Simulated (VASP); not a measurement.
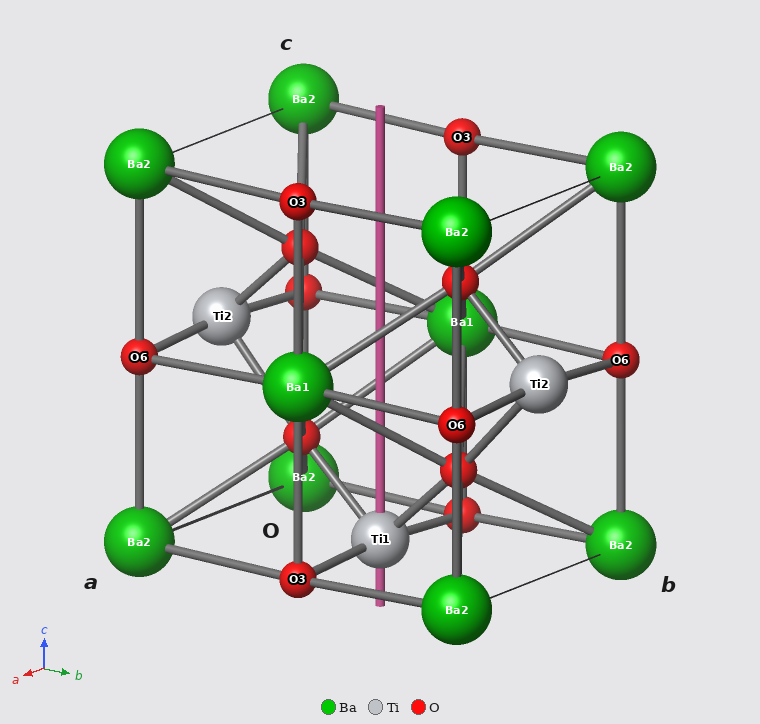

For BaTiO3, the end point of a relaxation with VASP 6.6.1, VASP Kohn-Sham DFT of a periodic cell, LDA, VASP PAW LDA potentials, recommended: the coloured rod is the axis of a symmetry operation of the crystal. All values are computed from the atomic coordinates in the standard setting (tolerance 0.002 Å).

a = 3.940 Å, b = 5.608 Å, c = 5.617 Å, α = 90.00°, β = 90.00°, γ = 90.00°.

```tsv
atom	x	y	z
Ba1	0.0000	0.5000	0.5043
Ti1	0.5000	0.5000	0.0146
O1	0.5000	0.7471	0.2420
O2	0.5000	0.2529	0.2420
O3	0.0000	0.5000	0.9941
Ba2	0.0000	0.0000	0.0043
Ti2	0.5000	0.0000	0.5146
O4	0.5000	0.2471	0.7420
O5	0.5000	0.7529	0.7420
O6	0.0000	0.0000	0.4941
```

Take the operation x, y, z → −x+1, −y+1, z.

**What kind of operation is it, and where does it lie?**

It is a 2-fold rotation, about the line along [0 0 1] through (1/2, 1/2, 1/2).

**Onto which atom does it carry each atom (up to whole multiples of a, b and c)?**

Ba1 → Ba1, Ti1 → Ti1, O1 → O2, O2 → O1, O3 → O3, Ba2 → Ba2, Ti2 → Ti2, O4 → O5, O5 → O4, O6 → O6.

The LDA cell relaxation behind this (5 atoms in its input) took 3.5 min on 2 MPI ranks of Intel Xeon Platinum 8259CL (Skylake/Cascade Lake). The command was `mpirun -np 2 vasp_std > vasp.out`. The host was shared, so the time is rough.
